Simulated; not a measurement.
Run report: ZnO, single-point calculation

The run: single-point calculation of ZnO (slab, 8 atoms in the cell). Method and program: DFT PBEsol, scalar-relativistic, plane waves, PAW, no spin polarisation.

The structure derives from an entry of the Crystallography Open Database. It belongs to a series of runs on one base structure; here: the substrate alone at its places in the stack. Figures and captions count atoms from 1; the log counts them from 0 in places.

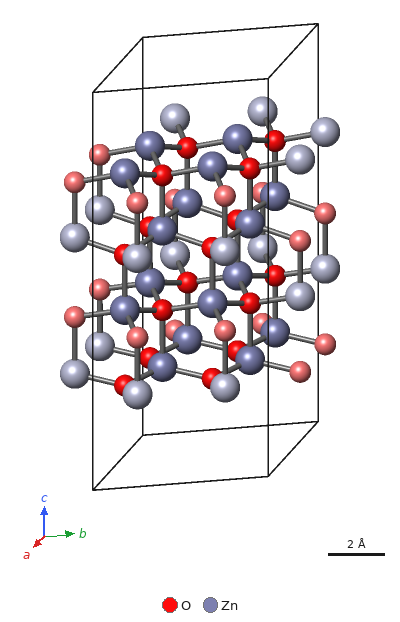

Figure 1. The structure as given in the input (ball-and-stick view of the 2 × 2 repeat of the cell, with the vacuum cut short, seen slightly off an axis; neighbours outside the cell are drawn fainter). An atom can appear more than once, as a periodic image.

Summary:

- outcome: converged
- electrons treated: 72
- free energy: −15366.7222 eV
- work function, top face: 3.13 eV
- work function, bottom face: 6.77 eV
- Fermi energy: −0.703 eV
- gap on the k-point mesh: none (metallic)
- work function (upper face): 3.13 eV
- largest force (length of the vector): 0.915 eV/Å
- hardware: 4 threads of AMD EPYC (Zen 5), 32 GiB of memory available, shared host
- wall time: 4.8 s (CPU time 18 s)
- peak memory: 0.77 GiB

Notes:

The program warns: the exchange-correlation potential is rough where the density is thin.

The input:
```yaml
crystal:
  lattice:
    - [3.2300235054, 0.0, 0.0]
    - [-1.6150117527, 2.7972824105, 0.0]
    - [0.0, 0.0, 31.6070166434]
  atoms:
    - { symbol: O, position: [0.7142855876, 0.2857144124, 0.239191092] }
    - { symbol: Zn, position: [0.3809478583, 0.6190521417, 0.247888595] }
    - { symbol: O, position: [0.3814435359, 0.6185564641, 0.3156112929] }
    - { symbol: Zn, position: [0.7147819098, 0.2852180902, 0.3295266746] }
    - { symbol: O, position: [0.7159274392, 0.2840725608, 0.3955663751] }
    - { symbol: Zn, position: [0.3825785937, 0.6174214063, 0.4107481753] }
    - { symbol: O, position: [0.3827246959, 0.6172753041, 0.4765485096] }
    - { symbol: Zn, position: [0.7150335181, 0.2849664819, 0.4926825204] }
basis:
  ecutwfc: 420
kpoints:
  mp_grid: { grid: [9, 9, 1] }
hamiltonian:
  xc: pbesol
scf:
  occupations: { method: gaussian, width: 0.05 }
output:
  forces: true
  stress: true
  eigenvalues: true
  write_density: true
  write_potential: true
  elf: true
  volumetric_format: npy
efield:
  axis: 3
  dipole_correction: true
  ramp_width: 0.04
```

Launched with:
```bash
dft run input.yaml --threads 4 --pin off --max-ram 10240MiB --backend cpu --events-out ev --progress --plain --runs-dir out
```

Output:
```
Engine: dft, x86_64-unknown-linux-gnu
Pseudopotentials: kind: paw
Pseudopotential: O, paw, valence charge 6, recommended cutoff 420 eV (normal), O.paw
Pseudopotential: Zn, paw, valence charge 12, recommended cutoff 420 eV (normal), Zn.paw
Functional definition: PBEsol
  exchange = pbesol_x
  correlation = pbesol_c
Crystal: 8 atoms, lattice volume = 285.578 Å³
Basis set: ecut = 420 eV, 5697 PW (Γ), exchange–correlation on 48×48×432 points (8 copies of the dense FFT grid, shifted against one another)
Bands: 44, of which v1, the nominal top of the filled ones, is band 36 counted from 1 (35 counted from 0)
Symmetry: 2 space group operations
Space group: Cm (ITA 8), of the structure as read, at distance tolerance 6.6e-5 Å
k-points: 25 of 81 (time reversal used)
Non-local potential: O, projectors of the file, l = 0: 2, l = 1: 2, l = 2: 1
Non-local potential: Zn, projectors of the file, l = 0: 2, l = 1: 2, l = 2: 3, l = 3: 1
PAW form: soft (Blöchl's): semilocal exchange-correlation on the pseudo side does not see the compensation charge
PAW frozen core: O, regenerated for the run's functional, and the local potential with it (the file was generated under x = pbe(κ = 0.804, μ = 0.2195149727645171), c = pbe(β = 0.06672455060314922))
PAW frozen core: Zn, regenerated for the run's functional, and the local potential with it (the file was generated under x = pbe(κ = 0.804, μ = 0.2195149727645171), c = pbe(β = 0.06672455060314922))
PAW one-centre angular grid: O, 110 points (default); XC on 64 Gauss nodes
PAW one-centre angular grid: Zn, 590 points (default); XC on 64 Gauss nodes
Initial density: superposition of atomic densities (neutral atoms: chi_scale 0, normalization atom), corrected by the library's trained network
Initial wavefunctions: pseudopotential atomic-orbital guess
Functional: x = pbesol(κ = 0.804, μ = 0.12345679012345678), c = pbesol(β = 0.046)
SCF iter   1: F=—  HF=-15366.786647 eV  |F-HF|=—  |Δ(HF+E_count)|=         —  Δρ=8.27e-3  dr2=3.56e-1  ethr=1.77e-3  p=0.139 e·Å  D=8.79e-2 V/Å  ΔV_dip=-2.78 eV  dr2_dipole=8.15e-2  V_vac-E_F(+/−)=3.59/6.37 eV  ⟨swp⟩=10.4  Hψ=6180  notcnv=0  defer=22
efield: sawtooth ramp at fractional position 0.8459 (placed from the atoms, in the widest stretch of the axis that holds none; the zero of the levels goes with the place), width 0.0400; the density the first Hamiltonian is built on has a dipole p = 0.139 e·Å; the dipole correction subtracts the counter field D = 8.79e-2 V/Å, which shifts the + side's vacuum level by -2.78 eV against the − side's; the planar-averaged density in the ramp window peaks in size at 4.8e-6 e/Å³
preconditioner: auto → LDOS  [insulator: Δε(μ)=0.081 eV  Ē_g=11.515 eV  σ=0.050 eV  W_gap=0.71  n_scr=20 (ndim 8)  ℏωp=18.6 eV  f_vac=0.645  D(μ)=1.75/eV (n_scr^D=10)  ε∞_Penn≈3.6  β→1.0]
SCF iter   2: F=—  HF=-15366.801800 eV  |F-HF|=—  |Δ(HF+E_count)|=   1.52e-2  Δρ=1.15e-2  dr2=2.68e-1  ethr=4.95e-4  p=0.184 e·Å  D=1.16e-1 V/Å  ΔV_dip=-3.68 eV  dr2_dipole=5.01e-3  V_vac-E_F(+/−)=3.40/7.08 eV  ⟨swp⟩=3.3  Hψ=2429  notcnv=0  defer=62
SCF iter   3: F=—  HF=-15366.725447 eV  |F-HF|=—  |Δ(HF+E_count)|=   7.64e-2  Δρ=2.19e-3  dr2=2.77e-2  ethr=3.73e-4  p=0.170 e·Å  D=1.08e-1 V/Å  ΔV_dip=-3.40 eV  dr2_dipole=3.20e-3  V_vac-E_F(+/−)=3.41/6.81 eV  ⟨swp⟩=2.4  Hψ=1992  notcnv=0  defer=62
SCF iter   4: F=—  HF=-15366.723563 eV  |F-HF|=—  |Δ(HF+E_count)|=   1.88e-3  Δρ=1.09e-3  dr2=1.85e-2  ethr=3.84e-5  p=0.171 e·Å  D=1.08e-1 V/Å  ΔV_dip=-3.42 eV  dr2_dipole=6.15e-3  V_vac-E_F(+/−)=3.35/6.78 eV  ⟨swp⟩=2.9  Hψ=1971  notcnv=0  defer=62
SCF iter   5: F=—  HF=-15366.722275 eV  |F-HF|=—  |Δ(HF+E_count)|=   1.29e-3  Δρ=7.03e-4  dr2=2.83e-3  ethr=2.56e-5  p=0.176 e·Å  D=1.11e-1 V/Å  ΔV_dip=-3.52 eV  dr2_dipole=7.22e-4  V_vac-E_F(+/−)=3.27/6.79 eV  ⟨swp⟩=3.0  Hψ=1874  notcnv=0  defer=62
SCF iter   6: F=—  HF=-15366.722197 eV  |F-HF|=—  |Δ(HF+E_count)|=   7.76e-5  Δρ=5.20e-4  dr2=8.86e-4  ethr=3.93e-6  p=0.178 e·Å  D=1.13e-1 V/Å  ΔV_dip=-3.56 eV  dr2_dipole=1.48e-4  V_vac-E_F(+/−)=3.22/6.78 eV  ⟨swp⟩=2.0  Hψ=2182  notcnv=0  defer=62
SCF iter   7: F=—  HF=-15366.722174 eV  |F-HF|=—  |Δ(HF+E_count)|=   2.33e-5  Δρ=2.64e-4  dr2=2.62e-4  ethr=1.23e-6  p=0.179 e·Å  D=1.13e-1 V/Å  ΔV_dip=-3.59 eV  dr2_dipole=2.81e-5  V_vac-E_F(+/−)=3.19/6.77 eV  ⟨swp⟩=2.0  Hψ=1943  notcnv=0  defer=62
SCF iter   8: F=—  HF=-15366.722194 eV  |F-HF|=—  |Δ(HF+E_count)|=   1.98e-5  Δρ=1.83e-4  dr2=1.20e-4  ethr=3.64e-7  p=0.180 e·Å  D=1.14e-1 V/Å  ΔV_dip=-3.60 eV  dr2_dipole=6.27e-6  V_vac-E_F(+/−)=3.17/6.77 eV  ⟨swp⟩=2.0  Hψ=1891  notcnv=0  defer=62
SCF iter   9: F=—  HF=-15366.722222 eV  |F-HF|=—  |Δ(HF+E_count)|=   2.84e-5  Δρ=1.07e-4  dr2=5.22e-5  ethr=1.67e-7  p=0.181 e·Å  D=1.15e-1 V/Å  ΔV_dip=-3.63 eV  dr2_dipole=4.07e-6  V_vac-E_F(+/−)=3.14/6.77 eV  ⟨swp⟩=2.0  Hψ=1925  notcnv=0  defer=62
SCF iter  10: F=—  HF=-15366.722225 eV  |F-HF|=—  |Δ(HF+E_count)|=   2.93e-6  Δρ=4.34e-5  dr2=6.01e-6  ethr=7.25e-8  p=0.182 e·Å  D=1.15e-1 V/Å  ΔV_dip=-3.64 eV  dr2_dipole=1.55e-7  V_vac-E_F(+/−)=3.14/6.77 eV  ⟨swp⟩=2.2  Hψ=1888  notcnv=0  defer=62
SCF iter  11: F=—  HF=-15366.722230 eV  |F-HF|=—  |Δ(HF+E_count)|=   5.41e-6  Δρ=2.15e-5  dr2=1.16e-6  ethr=8.35e-9  p=0.182 e·Å  D=1.15e-1 V/Å  ΔV_dip=-3.64 eV  dr2_dipole=1.94e-8  V_vac-E_F(+/−)=3.13/6.77 eV  ⟨swp⟩=2.1  Hψ=1807  notcnv=0  defer=62
SCF iter  12: F=—  HF=-15366.722232 eV  |F-HF|=—  |Δ(HF+E_count)|=   1.91e-6  Δρ=1.17e-5  dr2=6.70e-7  ethr=1.61e-9  p=0.182 e·Å  D=1.15e-1 V/Å  ΔV_dip=-3.64 eV  dr2_dipole=1.15e-7  V_vac-E_F(+/−)=3.13/6.77 eV  ⟨swp⟩=2.1  Hψ=1761  notcnv=0  defer=62
SCF iter  13: F=—  HF=-15366.722233 eV  |F-HF|=—  |Δ(HF+E_count)|=   5.21e-7  Δρ=7.03e-6  dr2=2.32e-7  ethr=9.30e-10  p=0.182 e·Å  D=1.15e-1 V/Å  ΔV_dip=-3.64 eV  dr2_dipole=2.66e-8  V_vac-E_F(+/−)=3.13/6.77 eV  ⟨swp⟩=2.2  Hψ=1704  notcnv=0  defer=62
SCF iter  14: F=-15366.722233 eV  HF=-15366.722233 eV  |F-HF|=1.48e-7  |Δ(HF+E_count)|=   2.34e-7  Δρ=2.65e-6  dr2=4.54e-8  ethr=1.39e-10  p=0.182 e·Å  D=1.15e-1 V/Å  ΔV_dip=-3.64 eV  dr2_dipole=3.67e-9  V_vac-E_F(+/−)=3.13/6.77 eV  ⟨swp⟩=21.8  Hψ=10239  notcnv=0
SCF 1 converged in 14 iterations: F = -15366.722233 eV  dr2 = 4.54e-8
  greatest PAW one-centre occupation: 0.988 electrons in one spin orbital (limit 2), on the Zn atom at site 1 (counted from 0), in its partial waves of l = 2
```

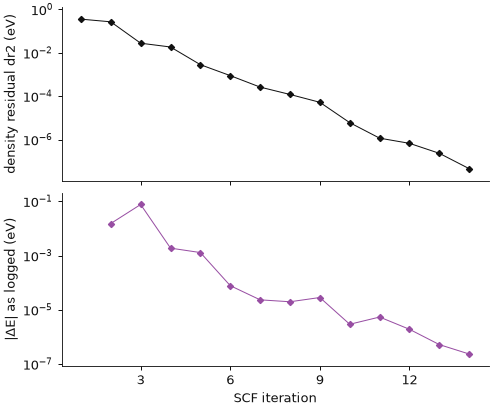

Figure 2. Convergence of the self-consistent field: density residual dr2 and size of the energy change against the SCF iteration. The residual falls at every step.

```
WARN: The output density's exchange-correlation potential varies sharply where the density is thin. Do not read a vacuum level from v_tot or v_xc, or from such a field of the output density. On a cell that repeats whose density bears no net charge and no dipole along the vacuum's axis use v_es (v_loc + v_h of the components); under efield.dipole_correction with no amplitude use v_es + v_field, which holds any external_charges[].barrier, or the levels of the report's work_function block, which leave it out; under a non-zero efield.amplitude the vacuum is tilted and has no level; on a cell that repeats and bears such a dipole with no correction it is tilted too, and efield.dipole_correction with no amplitude gives each side of its ramp a level where efield: is served; in a cell that repeats whose density bears a net charge (total_charge, or a fill off its count) it is curved and has none; of a slab under crystal.periodic whose density bears no net charge use v_es, which has a level on each side, short of where the two are joined; of another it falls or rises all the way out and has none; of a slab beside external_charges read slab_vacuum_level instead, which it has where they leave it neutral. The grid or the basis barely resolves most such structure, and the values can differ between equally converged runs; as a rule a tighter scf.convergence.dr2_threshold does not remove it. Where the density itself ripples (under the LDA too) a higher basis.ecutwfc lessens it. The files hold the spikes' plane waves up to the density's cutoff. Files: v_tot_of_output_density and the like, and their columns of v_z.tsv (output.write_potential); v_xc_of_output_density and the like, and their columns of v_comp_z.tsv (output.write_potential_components). Measured: with its Gaussian average of σ = 0.25 Å subtracted twice, the exchange-correlation potential is over 0.1 eV at 103 of the grid points where the equally averaged density (valence and model cores) is under 1e-3 e/Å³, and 0.379 eV at the most among them, at an averaged density of 1.8e-7 e/Å³. The input density's (outcome.potential() and, of a run that writes arrays, v_tot and v_xc) is over 0.1 eV, so measured, at 1311 points of its own thin density, 0.644 eV at the most. See output.write_potential in the manual, Limitations
SCF converged after 14 iterations
Free energy (F): -15366.722233 eV
Harris-Foulkes:  -15366.722233 eV  (|F-HF|=1.48e-7)
Internal energy: -15366.718128 eV  (E = F + TS)
E sigma→0 (E₀):  -15366.720180 eV
Entropy (-TS):   -0.004106 eV (-0.513 meV/atom)
Fermi energy:    -0.702885 eV
Dipole field:    D = 0.115246 V/Å  (p = 0.181882 e·Å, saw-weighted, corrected)
Work function:   Φ+ = 3.1310 eV   Φ− = 6.7736 eV
Levels:          The Fermi level and band energies are counted from a zero that moves with the ramp; work functions are not
--- Per-component energies (eV) ---
  E_band       = -496.334033
  E_kinetic    = 1220.867073
  E_local      = -135994.315984  (includes V_loc(G=0)·N_el)
  E_nonlocal   = 2671.309231
  E_hartree    = 66964.812964
  E_xc         = -830.038154
  E_vxc        = -578.901059  (∫ρ·V_xc dr)
  E_paw        = -7783.858193  (= ΣΔE_a)
  E_vpaw       = -1745.057352  (= ΣTr[D̂ρ^β])
  E_aug_tail   = 0.008221  (compensation charges beyond the density's cutoff)
  E_efield     = 0.010481  (sawtooth field / dipole correction)
  E_vefield    = 0.078495  (∫n·V_field dr)
  E_ewald      = 58381.155662
  E_core_change = 3.330571  (= ΣΔE_core)
  E_smearing   = -0.004106  (= −TS)
  E_closure    = -0.000000  (closes the sum)
  Σ components = -15366.722233   (vs F -15366.722233, Δ=0.00e0)
--- Forces (eV/Å), atoms counted from 1 ---
  atom   1  O      0.00110932    -0.00064047     0.03275943
  atom   2  Zn     0.00131712    -0.00076044    -0.05071956
  atom   3  O      0.00112332    -0.00064855     0.18201871
  atom   4  Zn     0.00054158    -0.00031268    -0.30674547
  atom   5  O     -0.00334159     0.00192927     0.40413200
  atom   6  Zn    -0.00118858     0.00068623    -0.49173914
  atom   7  O     -0.04703653     0.02715655     0.91356042
  atom   8  Zn     0.04747659    -0.02741062    -0.68323472
  max |Σ_I F_I| component: 3.17e-5 eV/Å
--- Stress (GPa, compression-positive) ---
        0.919726      -0.024293       0.005148
       -0.024293       0.891676      -0.002972
        0.005148      -0.002972       0.146102
  P = ⅓ Tr σ = 0.6525 GPa (6.525 kbar)
--- Band table (eV; the first three rows and the last of 25) ---
  k-point 0: bands = ["-20.7120", "-19.3944", "-18.4128", "-17.7069", "-8.9837", "-8.9723", "-8.6248", "-7.7691", "-7.7688", "-7.6149", "-7.6147", "-7.2816", "-6.6167", "-6.6165", "-6.6146", "-6.5853", "-6.5851", "-6.2799", "-6.2797", "-6.1589", "-5.1713", "-5.1713", "-5.0569", "-4.9825", "-4.9823", "-4.3563", "-3.2917", "-3.2818", "-3.0512", "-1.9936", "-1.8695", "-1.8690", "-1.1216", "-0.7979", "-0.7978", "-0.2517", "-0.2516", "0.8172", "1.7858", "2.4832", "2.8402", "3.5330", "4.0749", "4.7487"]
  k-point 1: bands = ["-20.6548", "-19.3377", "-18.3523", "-17.6573", "-9.0157", "-8.9228", "-8.5889", "-7.7949", "-7.7646", "-7.6549", "-7.5566", "-7.2567", "-6.6742", "-6.6100", "-6.5721", "-6.5535", "-6.5034", "-6.2833", "-6.2144", "-6.1311", "-5.2205", "-5.1775", "-5.1354", "-4.9846", "-4.8957", "-4.3136", "-3.7623", "-3.4460", "-2.8812", "-2.4196", "-2.0326", "-1.7349", "-1.1140", "-1.0635", "-0.9755", "-0.7087", "-0.4382", "1.2484", "2.1741", "2.8127", "3.2002", "3.8176", "4.4535", "4.9946"]
  k-point 2: bands = ["-20.5068", "-19.1914", "-18.1949", "-17.5301", "-9.0840", "-8.7713", "-8.4940", "-7.8349", "-7.7516", "-7.7248", "-7.3928", "-7.1971", "-6.7477", "-6.6072", "-6.5795", "-6.3816", "-6.2916", "-6.2739", "-6.0710", "-6.0153", "-5.3699", "-5.1866", "-5.1471", "-4.9895", "-4.9626", "-4.7175", "-3.8952", "-3.8477", "-3.3593", "-2.7767", "-2.4500", "-2.2696", "-1.7197", "-1.4317", "-1.0416", "-0.9095", "-0.5698", "2.0920", "3.0210", "3.6277", "4.0292", "4.6193", "5.2013", "5.7135"]
  k-point 24: bands = ["-20.2146", "-18.9040", "-17.8809", "-17.2865", "-9.0772", "-8.4602", "-8.0688", "-7.8816", "-7.6527", "-7.6524", "-7.3638", "-7.0515", "-6.8623", "-6.5684", "-6.3300", "-6.2733", "-6.2341", "-5.9919", "-5.9564", "-5.7728", "-5.7487", "-5.4001", "-5.1652", "-5.1412", "-4.9896", "-4.8913", "-4.6667", "-4.5972", "-4.2611", "-4.0828", "-3.2952", "-2.9633", "-2.3644", "-1.8603", "-1.8333", "-1.0104", "1.1853", "3.0274", "4.4424", "5.3320", "5.6922", "6.1894", "6.4574", "6.5736"]
```

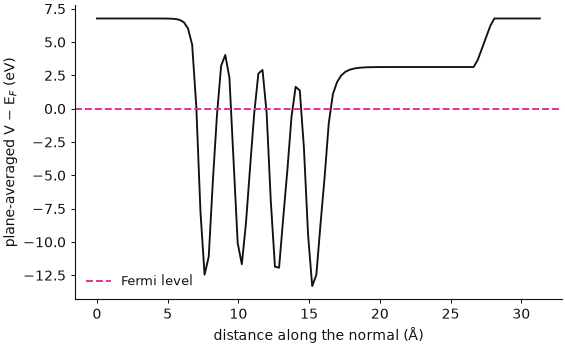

Figure 3. Plane average of the electrostatic potential energy of an electron across the cell, from the Fermi level. The vacuum level lies 3.13 eV above the Fermi level on the upper side and 6.77 eV on the lower.

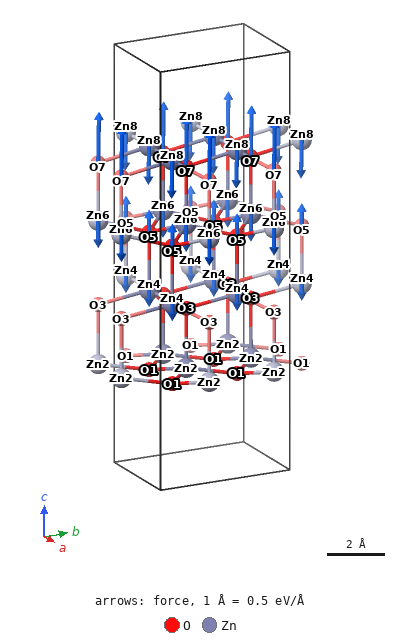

Figure 4. Forces on the atoms as blue arrows (ball-and-stick view of the 2 × 2 repeat of the cell, with the vacuum cut short, seen slightly off an axis; neighbours outside the cell are drawn fainter; atoms are numbered from 1 in the order of the input); the smallest are left out. The largest act on O7 (0.92 eV/Å); Zn8 (0.69 eV/Å); Zn6 (0.49 eV/Å); O5 (0.40 eV/Å), among others. The geometry is not a stationary point of this energy.

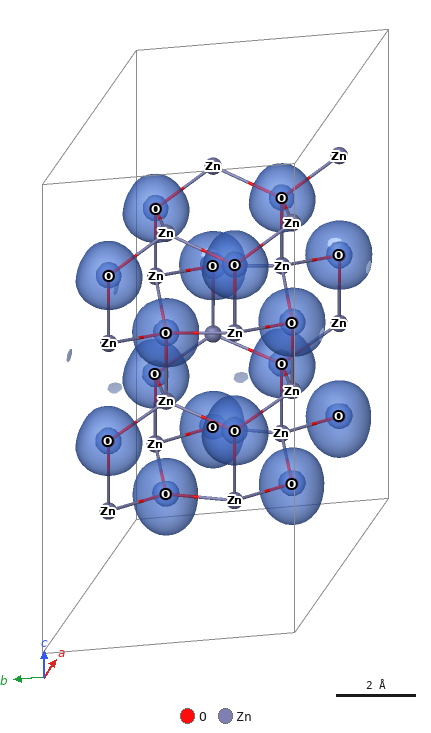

Figure 5. Isosurface of the ELF at 0.65 (blue), seen at an oblique angle. Only the valence region is drawn (cores and ρ < 0.01 e/Å³ removed). Sticks mark near contacts. Along the contacts the grid gives the following. Zn–O (1.89 Å): the ELF is about 0.30 at the midpoint; a polar contact without a shared pair, in a metal. Zn–O (1.93 Å): the ELF is about 0.25 at the midpoint; no shared pair; the contact is polar. The plotted fields are those of the smooth pseudo-waves, so they aren't physical inside the PAW spheres.

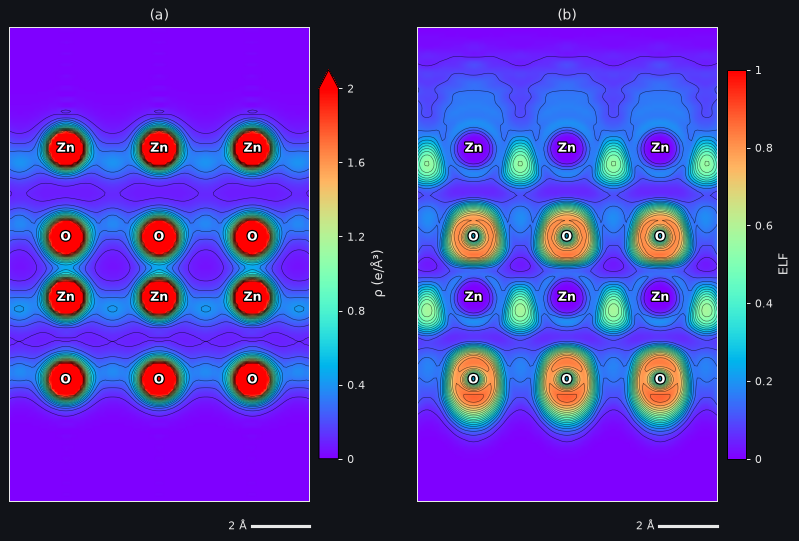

Figure 6. (a) valence charge density (pseudo); (b) ELF on the (11̄0) plane of the calculation cell, a cut from vacuum to vacuum. Zn–O (2.09 Å): ρ is about 0.45 e/Å³ halfway; the ELF is about 0.20 at the midpoint (no shared pair; the contact is polar). The density dies away to nearly zero in the vacuum.
